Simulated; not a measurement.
## What a change does: single-point calculation on GaP

System: GaP (4 atoms in the cell).
Method of run 1: Kohn-Sham DFT of a periodic cell, LDA, built-in PAW, no spin polarisation.

The structure derives from a Materials Project entry. Text and figures count atoms from 1; the logs count them from 0 in places.

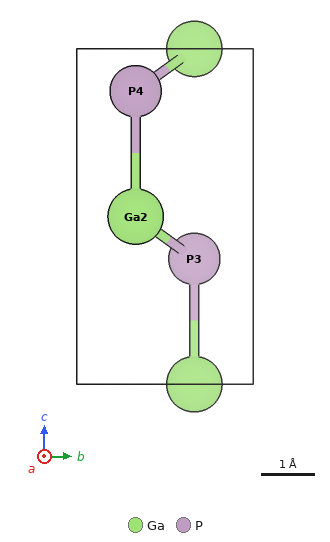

The input geometry (ball-and-stick view of the cell of the calculation, along the a axis; atoms are numbered from 1 in the order of the input). Near neighbours in the crystal (not all of them lie inside the picture): Ga has 4 P at 2.36 to 2.37 Å; P has 4 Ga at 2.36 to 2.37 Å.

### The input, run 1
```yaml
crystal:
  lattice:
    - [3.8417188846, 0.0, 0.0]
    - [-1.9208594423, 3.3270261483, 0.0]
    - [0.0, 0.0, 6.33293273]
  atoms:
    - { symbol: Ga, position: [0.3333333333, 0.6666666667, 5.449e-05] }
    - { symbol: Ga, position: [0.6666666667, 0.3333333333, 0.50005449] }
    - { symbol: P, position: [0.3333333333, 0.6666666667, 0.37394551] }
    - { symbol: P, position: [0.6666666667, 0.3333333333, 0.87394551] }
hamiltonian:
  xc: lda
  pseudopotentials: { kind: paw }
kpoints:
  mp_grid: { grid: [8, 8, 4] }
scf:
  occupations: { method: fermi_dirac, width: 0.05 }
output:
  forces: true
  stress: true
  eigenvalues: true
```

Launched with:
```bash
dft run input.yaml --threads 2 --pin off --max-ram 5120MiB --backend cpu --events-out ev --progress --plain --runs-dir out
```

Hardware: 2 threads of Arm Neoverse V1, 24 GiB of memory available, shared host.

### Output, shortened to warnings, some set-up lines, iterations and results (run 1)
```
Basis set: ecut = 420 eV, 1581 PW (Γ)
Symmetry: 12 space group operations
k-points: 30 of 256 (time reversal used)
Initial density: superposition of atomic densities (neutral atoms: chi_scale 0, normalization atom), corrected by the library's trained network
[...]
SCF iter   1: F=—  HF=-8867.488825 eV  |F-HF|=—  |Δ(HF+E_count)|=         —  Δρ=6.34e-3  dr2=3.32e-2  ethr=1.77e-3  ⟨swp⟩=6.2  Hψ=3302  notcnv=0
SCF iter   2: F=—  HF=-8867.477015 eV  |F-HF|=—  |Δ(HF+E_count)|=   1.18e-2  Δρ=3.30e-3  dr2=6.48e-3  ethr=9.21e-5  ⟨swp⟩=2.0  Hψ=1075  notcnv=0
SCF iter   3: F=—  HF=-8867.475546 eV  |F-HF|=—  |Δ(HF+E_count)|=   1.47e-3  Δρ=8.12e-4  dr2=4.48e-4  ethr=1.80e-5  ⟨swp⟩=2.0  Hψ=1174  notcnv=0
SCF iter   4: F=—  HF=-8867.475232 eV  |F-HF|=—  |Δ(HF+E_count)|=   3.13e-4  Δρ=3.08e-4  dr2=6.91e-5  ethr=1.25e-6  ⟨swp⟩=2.0  Hψ=1204  notcnv=0
SCF iter   5: F=—  HF=-8867.475234 eV  |F-HF|=—  |Δ(HF+E_count)|=   1.85e-6  Δρ=7.85e-5  dr2=7.22e-6  ethr=1.92e-7  ⟨swp⟩=1.3  Hψ=690  notcnv=0
SCF iter   6: F=—  HF=-8867.475235 eV  |F-HF|=—  |Δ(HF+E_count)|=   9.86e-7  Δρ=1.88e-5  dr2=3.05e-7  ethr=2.01e-8  ⟨swp⟩=2.0  Hψ=1201  notcnv=0
SCF iter   7: F=-8867.475235 eV  HF=-8867.475235 eV  |F-HF|=3.89e-9  |Δ(HF+E_count)|=   1.03e-7  Δρ=2.75e-6  dr2=6.81e-9  ethr=2.78e-10  ⟨swp⟩=6.2  Hψ=2999  notcnv=0
SCF 1 converged in 7 iterations: F = -8867.475235 eV  dr2 = 6.81e-9
SCF converged after 7 iterations
Free energy (F): -8867.475235 eV
Harris-Foulkes:  -8867.475235 eV  (|F-HF|=3.89e-9)
Internal energy: -8867.475235 eV  (E = F + TS)
E sigma→0 (E₀):  -8867.475235 eV
Entropy (-TS):   -0.000000 eV (-0.000 meV/atom)
Fermi energy:    7.553525 eV
--- Per-component energies (eV) ---
  E_band       = -128.934936
  E_kinetic    = 373.323051
  E_local      = -4416.563056  (includes V_loc(G=0)·N_el)
  E_nonlocal   = 924.077565
  E_hartree    = 2037.176797
  E_xc         = -260.182169
  E_vxc        = -239.254009  (∫ρ·V_xc dr)
  E_paw        = -4906.062502  (= ΣΔE_a)
  E_vpaw       = -844.874911  (= ΣTr[D̂ρ^β])
  E_aug_tail   = -0.000226  (compensation charges beyond the density's cutoff)
  E_ewald      = -2622.936358
  E_core_change = 3.691663  (= ΣΔE_core)
  E_smearing   = -0.000000  (= −TS)
  E_closure    = -0.000000  (closes the sum)
  Σ components = -8867.475235   (vs F -8867.475235, Δ=0.00e0)
--- Forces (eV/Å), atoms counted from 1 ---
  atom   1  Ga     0.00000000    -0.00000000    -0.00796894
  atom   2  Ga     0.00000000     0.00000000    -0.00796894
  atom   3  P      0.00000000    -0.00000000     0.00797001
  atom   4  P     -0.00000000     0.00000000     0.00797001
  max |Σ_I F_I| component: 2.13e-6 eV/Å
--- Stress (GPa, compression-positive) ---
       -2.769662       0.000000       0.000000
        0.000000      -2.769662       0.000000
        0.000000      -0.000000      -2.771411
  P = ⅓ Tr σ = -2.7702 GPa (-27.702 kbar)
```

The input of run 2 differs as follows (lines with − go, lines with + come):
```diff
-  xc: lda
+  xc: pbe
+basis:
+  ecutwfc: "600 eV"
```

Predict how the results change.

The total energies belong to different methods, so their difference says nothing on which is more stable or more accurate. The gap on the mesh goes from 1.20 to 1.37 eV. The pressure goes from −2.77 to 2.50 GPa. The functional changes from LDA to PBE. The number of SCF iterations is the same. The plane waves at Γ go from 1581 to 2743. On the same kind of shared host run 2 took about 1.8 times as long.

### Output, shortened to warnings, some set-up lines, iterations and results (run 2)
```
Basis set: ecut = 600 eV, 2743 PW (Γ), exchange–correlation on 64×64×108 points (8 copies of the dense FFT grid, shifted against one another)
Symmetry: 12 space group operations
k-points: 30 of 256 (time reversal used)
Initial density: superposition of atomic densities (neutral atoms: chi_scale 0, normalization atom), corrected by the library's trained network
[...]
SCF iter   1: F=—  HF=-9079.068796 eV  |F-HF|=—  |Δ(HF+E_count)|=         —  Δρ=1.54e-3  dr2=2.55e-3  ethr=1.77e-3  ⟨swp⟩=6.3  Hψ=3344  notcnv=0
SCF iter   2: F=—  HF=-9079.065509 eV  |F-HF|=—  |Δ(HF+E_count)|=   3.29e-3  Δρ=7.00e-4  dr2=4.05e-4  ethr=7.09e-6  ⟨swp⟩=2.7  Hψ=1517  notcnv=0
SCF iter   3: F=—  HF=-9079.065427 eV  |F-HF|=—  |Δ(HF+E_count)|=   8.14e-5  Δρ=3.49e-4  dr2=1.23e-4  ethr=1.12e-6  ⟨swp⟩=2.0  Hψ=1135  notcnv=0
SCF iter   4: F=—  HF=-9079.065458 eV  |F-HF|=—  |Δ(HF+E_count)|=   3.09e-5  Δρ=1.59e-4  dr2=2.02e-5  ethr=3.42e-7  ⟨swp⟩=2.7  Hψ=1111  notcnv=0
SCF iter   5: F=—  HF=-9079.065477 eV  |F-HF|=—  |Δ(HF+E_count)|=   1.88e-5  Δρ=5.62e-5  dr2=2.18e-6  ethr=5.60e-8  ⟨swp⟩=2.0  Hψ=1203  notcnv=0
SCF iter   6: F=—  HF=-9079.065478 eV  |F-HF|=—  |Δ(HF+E_count)|=   6.70e-7  Δρ=2.16e-5  dr2=2.35e-7  ethr=6.06e-9  ⟨swp⟩=2.0  Hψ=1203  notcnv=0
SCF iter   7: F=-9079.065478 eV  HF=-9079.065478 eV  |F-HF|=3.79e-9  |Δ(HF+E_count)|=   2.04e-9  Δρ=3.41e-6  dr2=5.81e-9  ethr=2.78e-10  ⟨swp⟩=6.7  Hψ=3258  notcnv=0
SCF 1 converged in 7 iterations: F = -9079.065478 eV  dr2 = 5.81e-9
SCF converged after 7 iterations
Free energy (F): -9079.065478 eV
Harris-Foulkes:  -9079.065478 eV  (|F-HF|=3.79e-9)
Internal energy: -9079.065478 eV  (E = F + TS)
E sigma→0 (E₀):  -9079.065478 eV
Entropy (-TS):   -0.000000 eV (-0.000 meV/atom)
Fermi energy:    7.881301 eV
--- Per-component energies (eV) ---
  E_band       = -116.551278
  E_kinetic    = 372.512735
  E_local      = -4406.140094  (includes V_loc(G=0)·N_el)
  E_nonlocal   = 918.482024
  E_hartree    = 2037.970361
  E_xc         = -261.519565
  E_vxc        = -238.014641  (∫ρ·V_xc dr)
  E_paw        = -5117.434584  (= ΣΔE_a)
  E_vpaw       = -839.337968  (= ΣTr[D̂ρ^β])
  E_aug_tail   = 0.000003  (compensation charges beyond the density's cutoff)
  E_ewald      = -2622.936358
  E_smearing   = -0.000000  (= −TS)
  E_closure    = 0.000000  (closes the sum)
  Σ components = -9079.065478   (vs F -9079.065478, Δ=0.00e0)
--- Forces (eV/Å), atoms counted from 1 ---
  atom   1  Ga     0.00000000    -0.00000000     0.00307124
  atom   2  Ga     0.00000000     0.00000000     0.00307124
  atom   3  P     -0.00000000    -0.00000000    -0.00307089
  atom   4  P      0.00000000     0.00000000    -0.00307089
  max |Σ_I F_I| component: 6.96e-7 eV/Å
--- Stress (GPa, compression-positive) ---
        2.508723       0.000000      -0.000000
        0.000000       2.508723       0.000000
        0.000000       0.000000       2.469860
  P = ⅓ Tr σ = 2.4958 GPa (24.958 kbar)
```

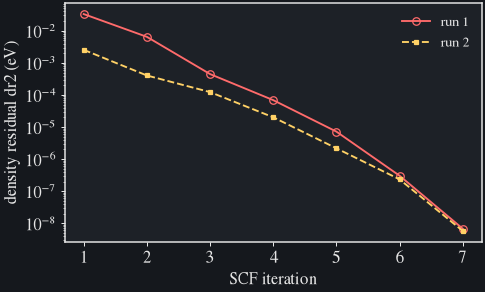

Convergence of the two runs: density residual dr2 against the SCF iteration. Run 1 takes 7 iterations in all, and run 2 takes 7.

### The two runs side by side

| quantity | run 1 | run 2 |
| --- | --- | --- |
| outcome | converged | converged |
| free energy per atom (eV) | −2216.8688 | −2269.7664 |
| gap on the mesh (eV) | 1.20 | 1.37 |
| pressure (GPa) | −2.77 | 2.50 |
| largest force (eV/Å) | 0.008 | 0.003 |
| SCF iterations | 7 | 7 |
| irreducible k-points | 30 | 30 |
| plane waves at Γ | 1581 | 2743 |
| wall time (shared host) | 2.6 s | 4.7 s |
